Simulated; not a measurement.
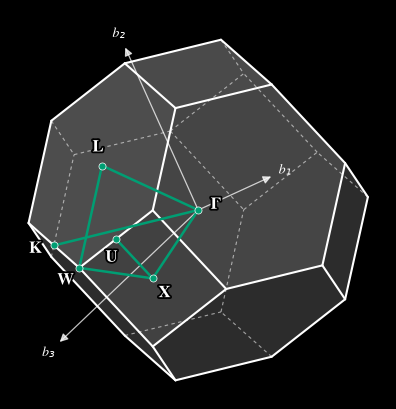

The first Brillouin zone and its special points. Crystal: ZnSe, a calculation's input that goes back to an entry of the Crystallography Open Database (an earlier step may have relaxed or displaced it). The drawing is computed from the coordinates (standard cell, symmetry found to 0.002 Å).

Space group F-43m, No. 216; a = 5.668 Å, b = 5.668 Å, c = 5.668 Å, α = 90.00°, β = 90.00°, γ = 90.00°.

Labels and path follow the convention of Hinuma et al. (2017), as computed by seekpath; the arrows show the directions of the reciprocal primitive vectors b₁, b₂, b₃, in which coordinates are given; lengths include the factor 2π.

List the special points with their coordinates and distances from Γ.

Answer.
| point | k₁ | k₂ | k₃ | length of k (1/Å) |
| --- | --- | --- | --- | --- |
| Γ | 0 | 0 | 0 | 0.000 |
| X | 1/2 | 0 | 1/2 | 1.109 |
| L | 1/2 | 1/2 | 1/2 | 0.960 |
| W | 1/2 | 1/4 | 3/4 | 1.239 |
| K | 3/8 | 3/8 | 3/4 | 1.176 |
| U | 5/8 | 1/4 | 5/8 | 1.176 |

What is the zone's volume?

Answer. (2π)³ over the primitive cell's volume of 45.51 Å³: 5.45 Å⁻³.

The calculation behind this (2 atoms in its input) needed 39 s on one thread (processor not recorded). Launch command: `dft run input.yaml --threads 1 --pin off --max-ram 2048MiB --backend cpu --events-out ev --progress --plain --runs-dir out`. The program was a development build.
